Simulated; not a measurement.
AlN: several calculations on one system

## 1. Scan

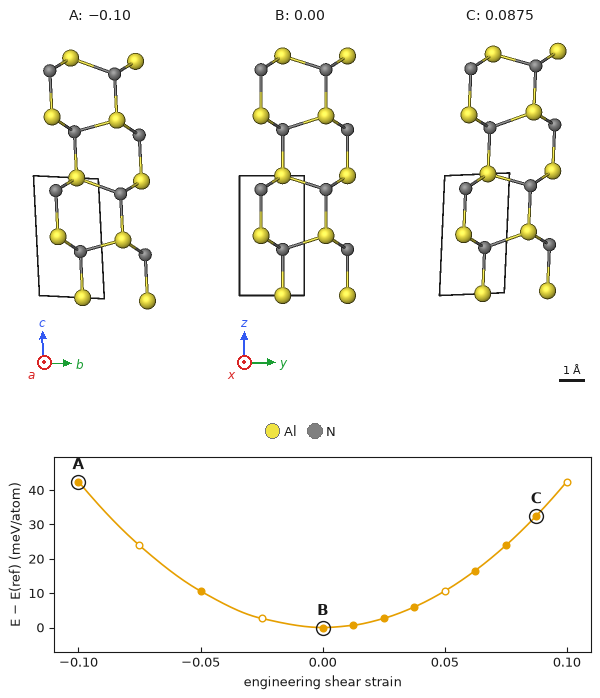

A scan of crystalline AlN (P6_3mc): the cell is strained in shear in the yz plane, with the atoms kept at their fractional coordinates. x, y and z are the Cartesian axes of the input. The lettered frames are marked on the plot. Hollow markers are points alike by symmetry, not computed again. A ball-and-stick model of the cell of the calculation, repeated 2 × 2 × 2 with one cell outlined, seen along the a axis.

All numbers below come from DFT PBE, scalar-relativistic, plane waves, PAW. Set-up: plane-wave cutoff 420 eV; k-point mesh 12 × 12 × 6; occupations gaussian; smearing width 0.05 eV; no spin polarisation. Energies (free energies at the smearing named) are counted from the cell as listed in its source, which wasn't relaxed.

> Describe the profile.

Of the computed points the lowest is at the strain 0.00, 0.0 meV/atom. At the ends of the scan the energy is 42.5 meV/atom (−0.10) and 42.5 meV/atom (0.10). The unrelaxed reference is under a pressure of 4.0 GPa. The distortion takes the space group from P6_3mc to Cm. At the strain −0.10 the cell of the drawing goes b 3.111 → 3.114 Å, c 4.978 → 4.984 Å, α 90.0° → 95.0°.

The computed points:

| engineering shear strain | E − E(ref) (meV/atom) |
| --- | --- |
| −0.1000 | 42.5 |
| −0.0750 | 23.9 |
| −0.0500 | 10.6 |
| −0.0250 | 2.7 |
| 0.0000 | 0.0 |
| 0.0125 | 0.7 |
| 0.0250 | 2.7 |
| 0.0375 | 6.0 |
| 0.0500 | 10.6 |
| 0.0625 | 16.6 |
| 0.0750 | 23.9 |
| 0.0875 | 32.5 |
| 0.1000 | 42.5 |

Points that are alike by symmetry were computed once.

## 2. Scan

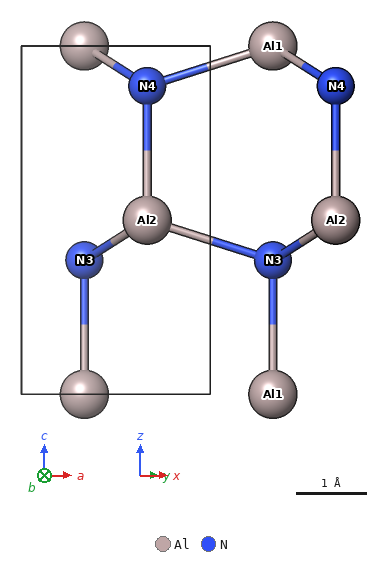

A scan of crystalline AlN (P6_3mc): the cell is strained equally along x and y and separately along z, with the atoms kept at their fractional coordinates. x, y and z are the Cartesian axes of the input. The picture shows the reference cell. Style: ball-and-stick. Shown: the cell of the calculation, repeated 2 × 2 × 1 with one cell outlined, along the b axis.

Level of theory: DFT PBE, scalar-relativistic, plane waves, PAW. Set-up: plane-wave cutoff 420 eV; k-point mesh 12 × 12 × 6; occupations gaussian; smearing width 0.05 eV; no spin polarisation. Energies (free energies at the smearing named) are counted from the cell as listed in its source, which wasn't relaxed.

```
CELL_PARAMETERS angstrom
3.11100 0.00000 0.00000
-1.55550 2.69421 0.00000
0.00000 0.00000 4.97800
ATOMIC_POSITIONS crystal
Al 0.33333 0.66667 0.00000
Al 0.66667 0.33333 0.50000
N 0.33333 0.66667 0.38500
N 0.66667 0.33333 0.88500
```

Give the energy at each point on a grid with rows −0.030, −0.015, 0.000, 0.015, 0.030 and columns −0.030, −0.015, 0.000, 0.015, 0.030 (strain along x and y; strain along z).

Rows: strain along x and y; columns: strain along z; values in meV/atom.

```csv
,−0.030,−0.015,0.000,0.015,0.030
−0.030,83.1,65.3,55.0,51.3,53.5
−0.015,41.5,26.1,17.9,16.3,20.4
0.000,19.3,6.0,0.0,0.3,6.3
0.015,14.1,3.0,−1.0,1.2,8.9
0.030,23.9,14.9,12.8,16.8,26.2
```

In pairs of (strain along x and y; strain along z): the lowest computed point lies at (0.015, 0.000) (−1.0 meV/atom), the highest at (−0.030, −0.030) (83.1 meV/atom). The valley is tilted: raising the in-plane strain is made harder by raising the strain along z. Over the ranges scanned the energy rises more along the first axis, the in-plane strain. The pressure runs from −11.6 GPa at (0.030, 0.030) to 26.8 GPa at (−0.030, −0.030).

As a map, interpolated between the computed points (dots):

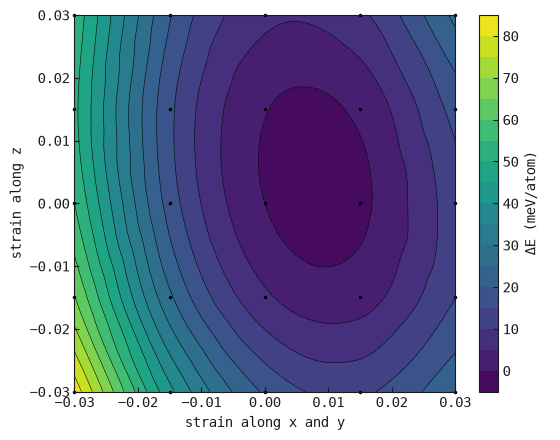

## 3. Energy map

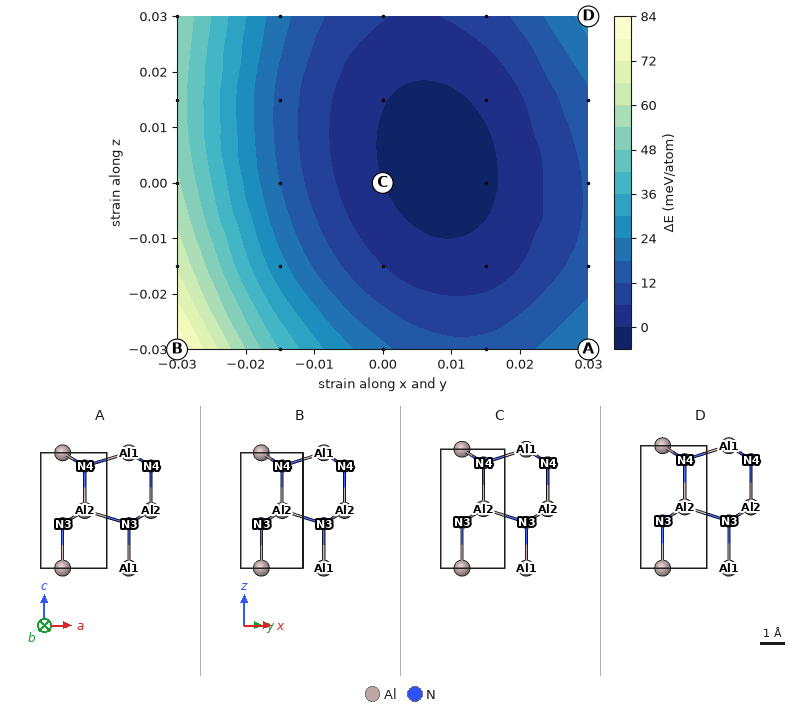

Crystalline AlN (P6_3mc): the cell is strained equally along x and y and separately along z, with the atoms kept at their fractional coordinates. x, y and z are the Cartesian axes of the input. The map is interpolated between the computed points (dots). The lettered frames are marked on it. The picture is a ball-and-stick view of the cell of the calculation, repeated 2 × 2 × 1 with one cell outlined, seen along the b axis.

Method: DFT PBE, scalar-relativistic, plane waves, PAW. Set-up: plane-wave cutoff 420 eV; k-point mesh 12 × 12 × 6; occupations gaussian; smearing width 0.05 eV; no spin polarisation. Energies (free energies at the smearing named) are counted from the cell as listed in its source, which wasn't relaxed.

Q: What does the map show?

A: In pairs of (strain along x and y; strain along z): the lowest computed point lies at (0.015, 0.000) (−1.0 meV/atom), the highest at (−0.030, −0.030) (83.1 meV/atom). The valley is tilted: raising the in-plane strain is made harder by raising the strain along z. Over the ranges scanned the energy rises more along the first axis, the in-plane strain. The pressure runs from −11.6 GPa at (0.030, 0.030) to 26.8 GPa at (−0.030, −0.030). The frames lie at A (0.030, −0.030): 23.9 meV/atom, B (−0.030, −0.030): 83.1 meV/atom, C (0.000, 0.000): 0.0 meV/atom, D (0.030, 0.030): 26.2 meV/atom.

The computed points:

Rows: strain along x and y; columns: strain along z; values in meV/atom.

```
        −0.030  −0.015  0.000  0.015  0.030
−0.030    83.1    65.3   55.0   51.3   53.5
−0.015    41.5    26.1   17.9   16.3   20.4
 0.000    19.3     6.0    0.0    0.3    6.3
 0.015    14.1     3.0   −1.0    1.2    8.9
 0.030    23.9    14.9   12.8   16.8   26.2
```

Cost: 33 of the runs behind this (PBE single point; inputs of 4 atoms) needed 3.7 to 28 s of wall time each (median 7.4 s), on one thread of Arm Neoverse V2 or Intel Xeon at 2.5 GHz (Skylake/Cascade Lake). Launch command: `dft run input.yaml --threads 1 --pin off --max-ram 2560MiB --backend cpu --events-out ev --progress --plain --runs-dir out`. The hosts were shared with other jobs. The program was a development build.
